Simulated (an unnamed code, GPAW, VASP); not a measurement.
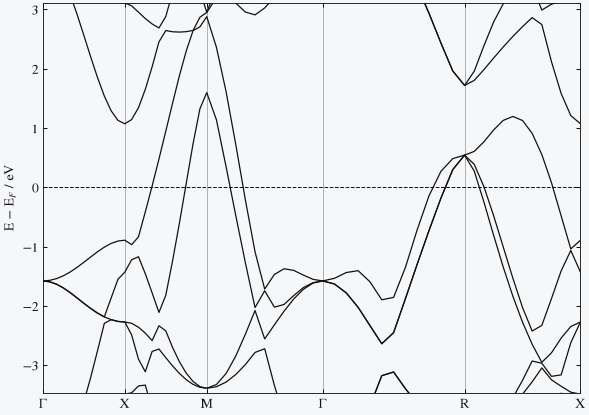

Band structure. Energies are counted from the Fermi level.

Which of these calculations gave it?
A. zincblende GaN, space group F-43m, 2 atoms in the primitive cell (cubic a = 4.507 Å); LDA+SOC
B. LiO, space group P4/mmm (No. 123), 2 atoms in the cell (a = 2.672 Å, c = 2.132 Å (tetragonal axes)); PBE
C. CsCl-type ScRu, space group Pm-3m, 2 atoms in the cell, volume scaled by a factor 0.8 (cubic a = 2.973 Å); LDA+U

Answer. C. A metal: 3 bands cross the Fermi level along this path. Bands cross the Fermi level on X–M, M–Γ, Γ–R and R–X, and not on Γ–X. A simple cubic lattice: the path Γ–X–M–Γ–R–X runs through the special points of its Brillouin zone.

Method: LDA, Ru d U = 6.2 eV, Sc d U = 5 eV, all-electron LAPW, inner shells corrected to Dirac's equation, no spin polarisation, no spin-orbit coupling, 8×8×8 k mesh, Methfessel-Paxton smearing of 0.025 eV (unnamed code).

U is the effective U less J, on atomic orbitals that reach past the spheres. The cell is at 52 GPa in this functional. Bands are joined in order of energy, so crossings between the computed points show as kinks or gaps.

Run time:

- unnamed code: 19 s of wall time on 1 thread of an Intel Xeon Platinum 8259CL (Skylake/Cascade Lake), started by `dft run input.yaml --threads 1 --pin off --max-ram 2560MiB --backend cpu --events-out ev --progress --plain --runs-dir out`.

The time is that of one run on a host shared with other jobs, which can slow it. A time includes anything else that the run computed. The unnamed code was a development build.
